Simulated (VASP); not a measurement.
```cif
data_structure
_symmetry_space_group_name_H-M 'P 1'
_symmetry_Int_Tables_number 1
_cell_length_a 4.1815
_cell_length_b 4.1815
_cell_length_c 7.6876
_cell_angle_alpha 90.000
_cell_angle_beta 90.000
_cell_angle_gamma 90.000
_cell_volume 134.42
loop_
_atom_site_label
_atom_site_type_symbol
_atom_site_fract_x
_atom_site_fract_y
_atom_site_fract_z
_atom_site_occupancy
Te1 Te 0.50000 0.50000 0.00000 1
Te2 Te 0.00000 0.00000 0.50000 1
Pb1 Pb 0.00000 0.00000 0.00000 1
Pb2 Pb 0.50000 0.50000 0.50000 1
```

Space group I4/mmm; computed pressure about 7 GPa in this cell.

Level of theory: VASP 6.6.1, Kohn-Sham DFT of a periodic cell, PBEsol, VASP PAW PBE potentials, recommended.

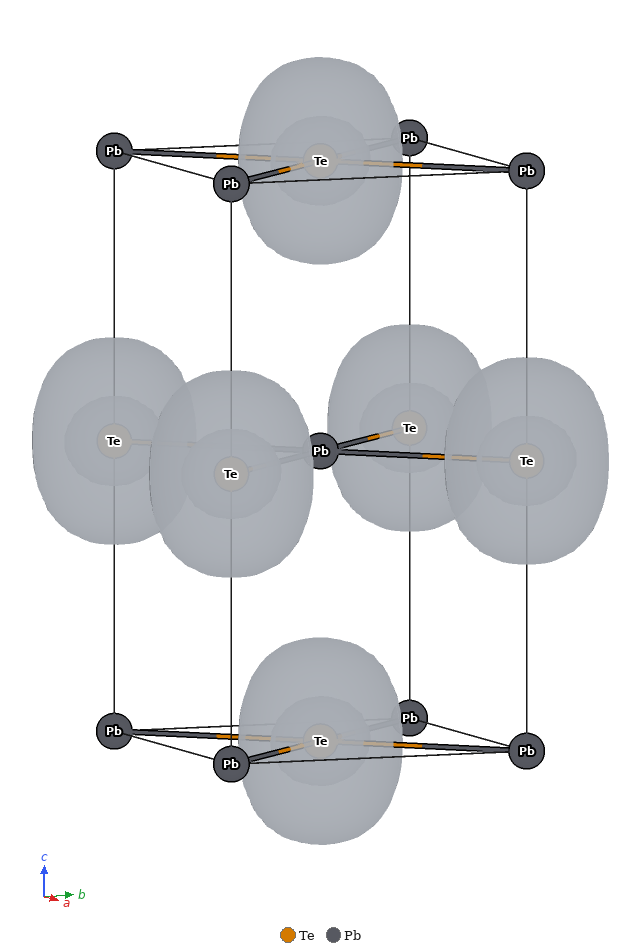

TePb. Isosurface of the electron localisation function at 0.8 (grey), seen slightly off an axis. Core shells and regions of very low density are left out. Sticks mark near contacts.

Core electrons are frozen (PAW), and the valence fields are smoothed inside the atomic spheres.

Q: Where are the electrons localised?

A: The ELF exceeds this value in two regions wrapped around Te (the valence shell of each), counted in one cell of 4 atoms. Any copies at cell faces, edges or corners count once. Profiles from the grid: Te–Pb (2.96 Å): the ELF is about 0.45 at the midpoint and 0.30 at its lowest between the atoms.

Timing: the PBEsol single point behind this (2 atoms in its input) took 34 s of wall time on one MPI rank of AMD EPYC 9R45 (Zen 5). The command was `mpirun -np 1 vasp_std > vasp.out`. The host was shared with other jobs, which can slow a run.
